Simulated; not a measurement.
**Pd: densities and their changes**

Space group P6_3/mmc; the calculation finds a residual pressure of about −10 GPa at this fixed cell; spin-polarised. Net moment 0.8 μB in the 2-atom cell of the calculation; not all magnetic orders were tried. This isn't the usual form at ambient conditions. The cell comes from a database of computed structures, not from a measurement.

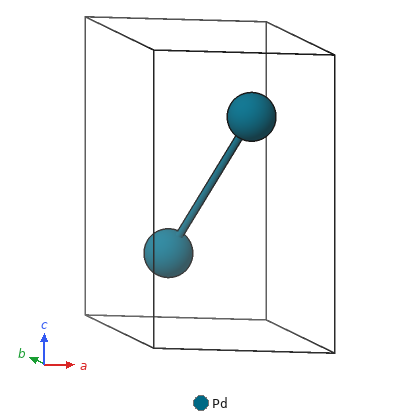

The conventional cell.

The calculation's input:

```
crystal:
  lattice:
    - [2.7836650458, 0.0, 0.0]
    - [-1.3918325229, 2.4107246453, 0.0]
    - [0.0, 0.0, 4.628893]
  atoms:
    - { symbol: Pd, position: [0.66666667, 0.33333333, 0.75], spin: 1.0 }
    - { symbol: Pd, position: [0.33333333, 0.66666667, 0.25], spin: 1.0 }
magnetization:
  spin_polarized: true
basis:
  ecutwfc: 420
  fft_grid_basis: typed
kpoints:
  mp_grid: { grid: [15, 15, 8] }
hamiltonian:
  xc: pbesol
  pseudopotentials: { kind: paw }
scf:
  occupations: { method: gaussian, width: 0.05 }
output:
  forces: true
  stress: true
  eigenvalues: true
  bader: true
  write_density: true
  volumetric_format: npy
  populations: true
  elf: true
```

Launched as:

```sh
dft run input.yaml --threads 2 --pin off --max-ram 4096MiB --backend cpu --events-out ev --progress --plain --runs-dir out
```

The picture shows the conventional cell (a = 2.78 Å, b = 2.78 Å, c = 4.63 Å, α = 90.00°, β = 90.00°, γ = 120.00°).

Theory: DFT PBEsol, scalar-relativistic, plane waves, PAW.

Core electrons are frozen (PAW), so the maps are meaningful between the atoms, not at the nuclei.

### 1. Bonding charge

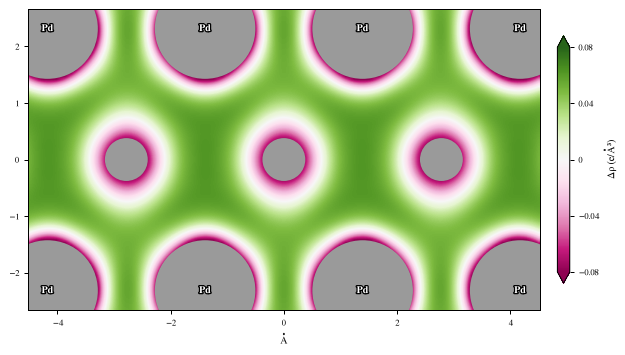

Density of the crystal less the sum of free-atom densities: a map on the (100) plane of the conventional cell, with grey discs over the atomic cores. Cores are masked to 0.9 Å (Pd).

Q: What does the deformation density say about the bonding?

A: Pd–Pd (2.78 Å): Δρ is +0.06 e/Å³ at the midpoint.
- Over the whole cell, outside the masked cores, the largest gain, 0.06 e/Å³, lies 1.6 Å from a palladium nucleus, and the largest loss lies at the edge of the masked core of Pd.
- In all about 0.43 e an atom is rearranged against the free atoms.

### 2. Moving an atom

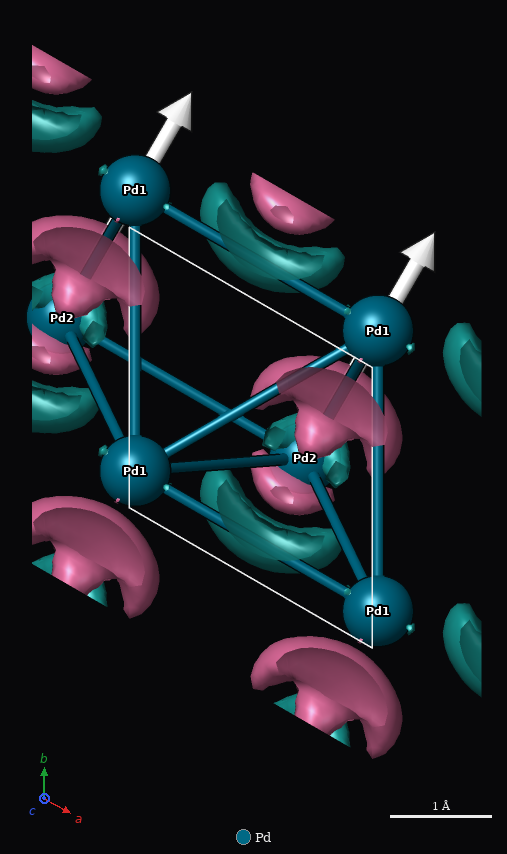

Pd2 was moved by 0.15 Å along [1 2 0] in the axes of the cell drawn (arrow, not to scale). Change of the density less the rigid motion of the neutral atom's own density: teal surfaces at +0.04 and pink ones at −0.04 e/Å³, in the cell of the calculation (origin moved) seen along the c axis.

Q: Describe the electronic response.

A: About 0.14 e is rearranged in the cell. Outside the cores the largest gain lies at the edge of the masked core of Pd, and the largest loss lies there too, on other sides.

Q: What restoring force does the calculation give for this move?

A: The force on it changes by 0.20 eV/Å along the move, against it: a stiffness of about 1.4 eV/Å² for this sublattice shift.

### 3. Change of volume

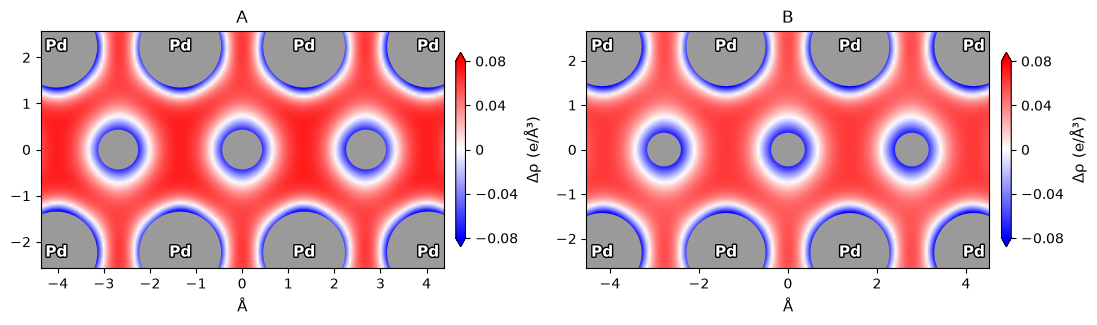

Pd: deformation density on the (010) plane of the conventional cell at two volumes, with the same fractional coordinates and one colour scale. Grey discs cover the cores. Panel A has 90 % of the volume of panel B.

Q: How do bonds, bonding charge and pressure respond to this change of volume?

A: From B to A, Pd–Pd goes from 2.78 to 2.69 Å, and Δρ at its midpoint from +0.056 to +0.063 e/Å³.
- The pressure is −10 GPa in B and 10 GPa in A.
- The rearranged charge is 0.43 e an atom in B and 0.43 e in A.
- The net moment is 0.80 μB a cell in B and 0.53 μB in A.

### 4. Putting it together

The two pressures give a mean stiffness −ΔP/Δln V of about 193 GPa over this range, with the atoms held at their fractional positions.

Timing: 3 timed runs behind this (inputs of 2 atoms) needed 18 to 37 s of wall time each, on 2 threads of Arm Neoverse N1. The hosts were shared with other jobs. The program was a development build.
